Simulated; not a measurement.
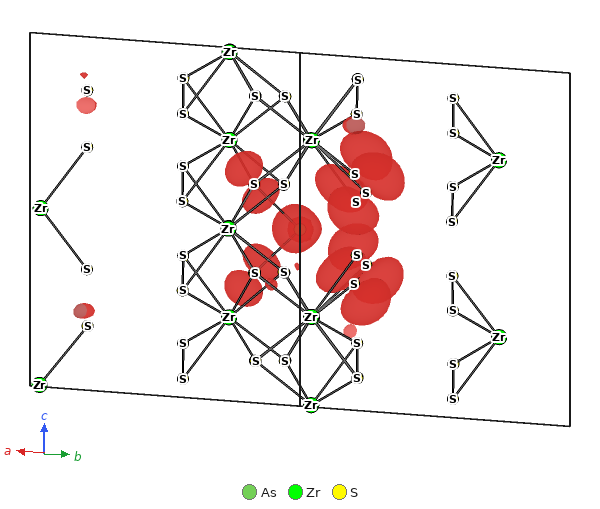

As on a zirconium site in ZrS3 (64-site supercell, relaxed). Density of the Kohn–Sham states between +0.09 and +0.15 eV from the Fermi level (set midway between the highest filled and lowest empty level), scaled to one electron: red surface at 0.008 1/Å³, in the supercell (defect at the centre) seen along [110].

Host space group P2_1/m; k mesh 1×1×1 (Γ alone, too coarse to place levels well against the band edges), Gaussian smearing of 0.05 eV; spin-polarised. The As atom has relaxed 0.4 Å away from where it was put; distances are from its end position. The host cell comes from a database of computed structures, not from a measurement. The defect started at one place with small seeded moments; other sites and spin states weren't tried.

Level of theory: DFT PBE, scalar-relativistic, plane waves, PAW.

The plotted fields are those of the smooth pseudo-waves, so they aren't physical inside the PAW spheres.

Question: Is this a localised defect state, and where does it sit?

Answer: The state is localised: about 75 % of it stands above the even share that like atoms far from the site hold, and about 50 % lies on the seven atoms within 2.7 Å of the site, out of 64. The largest shares are on two S atoms 2.6 Å from the site (30 % together), two S atoms 3.4 Å from the site (30 % together), two S atoms 2.4 Å from the site (10 % together) and the As atom at the site (under 10 %).
- Shares are sums over atomic cells sized by the Bader volumes.
- Projected on a minimal set of atomic orbitals, a measure other than the cells, its character is S 3p (90 %).
- The window holds 1 spin-orbital, empty, all of one spin.
- The perfect supercell's gap on this k mesh is 1.2 eV (semilocal functionals narrow gaps, and a coarse mesh can miss the band edges).

Run times: 20 s (state densities), 6.8 s (perfect supercell) and 100 s (neutral defect), on 8 threads of AMD EPYC 7R43 64-Core Processor (Zen 3), with other jobs on the host.
